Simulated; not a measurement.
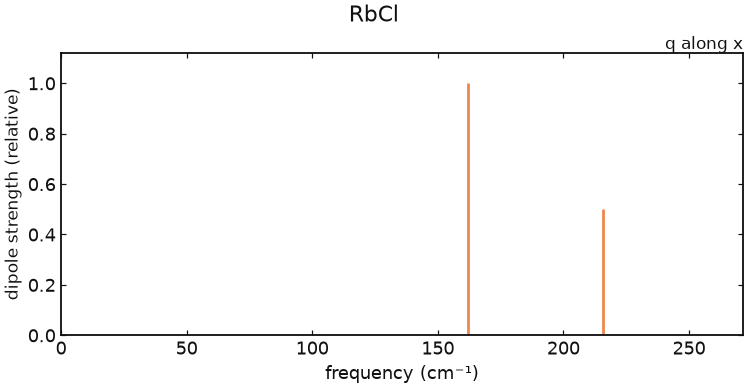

How it was computed, with an electronic-structure code: optical phonons of an insulator on the approach to the zone centre along x, y and z with the field of polar modes, imaginary frequencies are negative; plane waves with PAW datasets. Level: PBEsol, no spin polarisation.

| setting | value |
| --- | --- |
| wave cutoff | 420 eV |
| k mesh | 6×6×6 |
| occupations | fixed |
| pressure | 6 GPa |

The given structure:
```cif
data_structure
_symmetry_space_group_name_H-M 'P 1'
_symmetry_Int_Tables_number 1
_cell_length_a 3.6537
_cell_length_b 3.6537
_cell_length_c 3.6537
_cell_angle_alpha 90.000
_cell_angle_beta 90.000
_cell_angle_gamma 90.000
_cell_volume 48.78
loop_
_atom_site_label
_atom_site_type_symbol
_atom_site_fract_x
_atom_site_fract_y
_atom_site_fract_z
_atom_site_occupancy
Rb1 Rb 0.00000 0.00000 0.00000 1
Cl1 Cl 0.50000 0.50000 0.50000 1
```

**Figure.** Polar optical modes, transverse and longitudinal, approaching the zone centre along x for RbCl, space group Pm-3m (No. 221). The spectrum is scaled to its strongest line.

The transverse (TO, twofold) lines lie at 162.1 and the longitudinal (LO) ones at 215.6 cm⁻¹, the same along x, y and z by the cubic symmetry.

Input of the run:
```
crystal:
  lattice:
    - [3.6537256611, 0.0, 0.0]
    - [0.0, 3.6537256611, 0.0]
    - [0.0, 0.0, 3.6537256611]
  atoms:
    - { symbol: Rb, position: [0.0, 0.0, 0.0] }
    - { symbol: Cl, position: [0.5, 0.5, 0.5] }
basis:
  ecutwfc: 420
kpoints:
  mp_grid: { grid: [6, 6, 6] }
hamiltonian:
  xc: pbesol
scf:
  occupations: { method: fixed }
output:
  eigenvalues: true
phonons:
  method: dfpt
  dielectric: true
  rigid_motions: translations
  eigenvectors: true
```

Timing: the PBEsol phonon run behind this took 7.6 s of wall time on one thread (processor not recorded). The program was a development build.
